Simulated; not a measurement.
Read the following structure.

```
Ga Sb
1.0
     4.32608    0.00000    0.00000
     0.00000    4.32608    0.00000
     0.00000    0.00000    5.84269
Ga Sb
2 2
Direct
  0.00000 0.00000 0.00000
  0.50000 0.50000 0.50000
  0.00000 0.50000 0.25000
  0.50000 0.00000 0.75000
```

### Summarise the structure in words.

The solid is GaSb. Space group I-4m2 (No. 119), lattice body-centred tetragonal. The cell has 4 atoms, namely 2 Ga, 2 Sb. Ga is coordinated by four Sb in a tetrahedral arrangement at 2.61 Å. The coordination shell of Sb holds four Ga in a tetrahedral arrangement at 2.61 Å. The bonds build a three-dimensional framework.

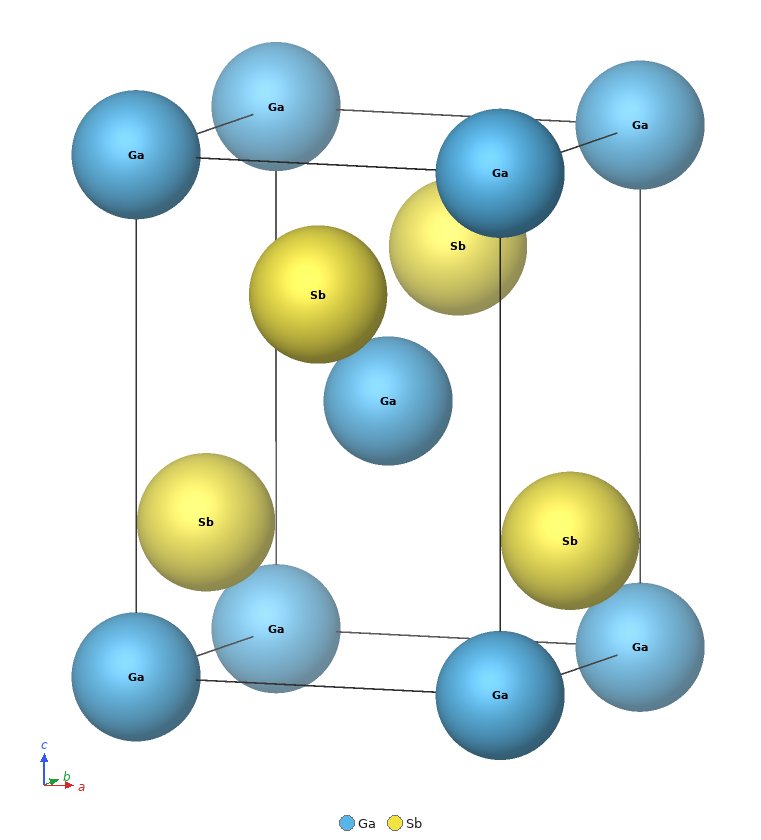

Drawn in the spheres-only manner and seen slightly off an axis. The frame is the conventional unit cell; atoms at its boundary are shown with their periodic copies. Colours: gallium blue, antimony yellow.

The model was built from a structure as deposited in the Crystallography Open Database. The cell was then strained or its atoms displaced on purpose. It was run through an electronic-structure code as a DFT input.

Cost: the PBEsol single point behind this (2 atoms in its input) took 23 s on one thread of Arm Neoverse V1, with a peak memory of 0.52 GiB. Command: `dft run input.yaml --threads 1 --pin off --max-ram 2560MiB --backend cpu --events-out ev --progress --plain --runs-dir out`. The host was shared with other jobs. The program was a development build.
